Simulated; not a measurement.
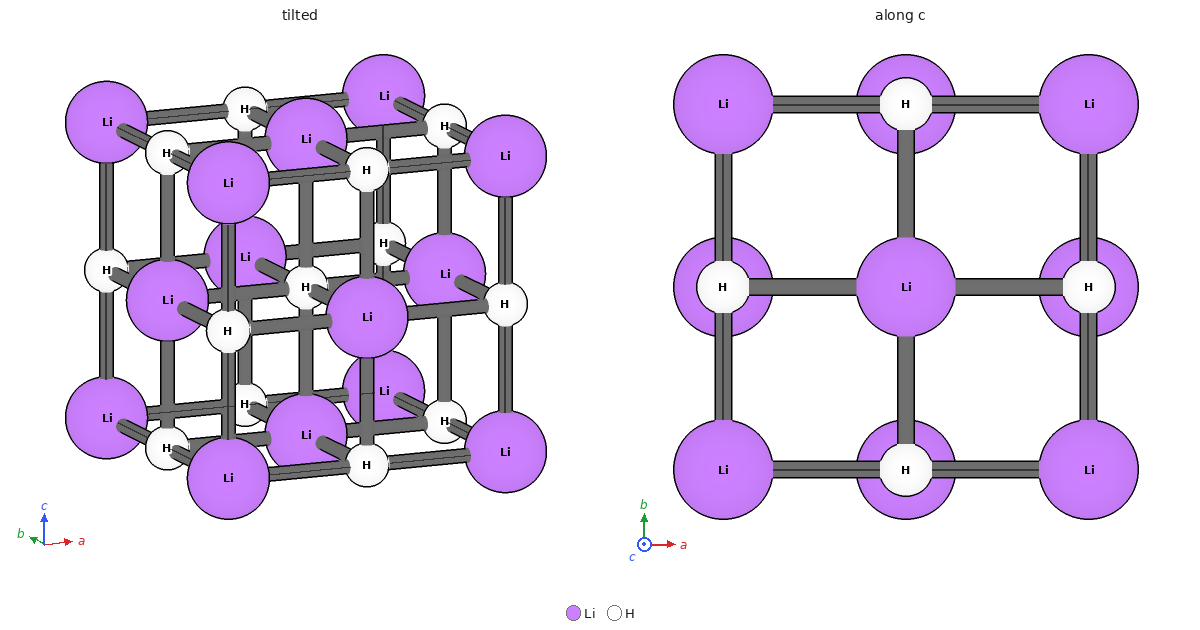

Crystal structure, ball-and-stick style, seen slightly off an axis and along the c axis. Thin lines show the conventional unit cell, with boundary atoms drawn in all their periodic places. Cell: a = 4.01 Å, b = 4.01 Å, c = 4.01 Å, α = 90.00°, β = 90.00°, γ = 90.00°.

The model was built from a structure as deposited in the Crystallography Open Database. Earlier steps of the study may have refined or changed the cell and positions. A calculation with the program used it as input.

Q: What structure is drawn here?

A: The material is LiH. Space group Fm-3m (No. 225), lattice face-centred cubic. In terms of structure types, this is rock salt (NaCl type). It has 8 atoms to the cell (4 Li, 4 H). Li is linked to six H in an octahedral arrangement at about 2.0 Å. H is surrounded by six Li in an octahedral arrangement at about 2.0 Å. The bonds build a three-dimensional framework.

Computed with DFT PBE, scalar-relativistic, plane waves, PAW. Settings: plane-wave cutoff 420 eV, k-points about 0.27 Å⁻¹ apart, Gaussian smearing of 0.02 eV, no spin polarisation.

Q: Classify it as metallic or gapped, with the value.

A: A semiconductor at this level, with a gap of 2.98 eV, direct.

Q: Give the Bader charge of each element.

A: Li +0.85 e; H -0.85 e.

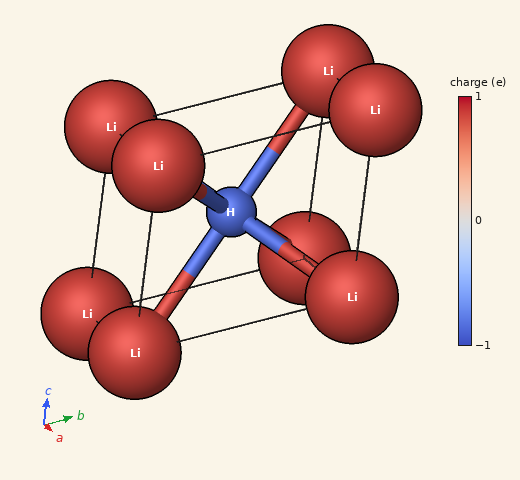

The atoms coloured by those charges. The run's cell of 2 atoms is drawn, so axes and origin can differ from the first picture.

Q: Is this an equilibrium geometry for the method given?

A: Yes. All forces vanish to within 0.01 eV/Å. The pressure is 0.0 GPa, close to zero.

A run of the PBE single point behind this (2 atoms in its input) took 5.9 s of wall time on one thread of Arm Neoverse V2, with a peak memory of 0.25 GiB. Command: `dft run input.yaml --threads 1 --pin off --max-ram 2560MiB --backend cpu --events-out ev --progress --plain --runs-dir out`. The host was shared, and the program was a development build.
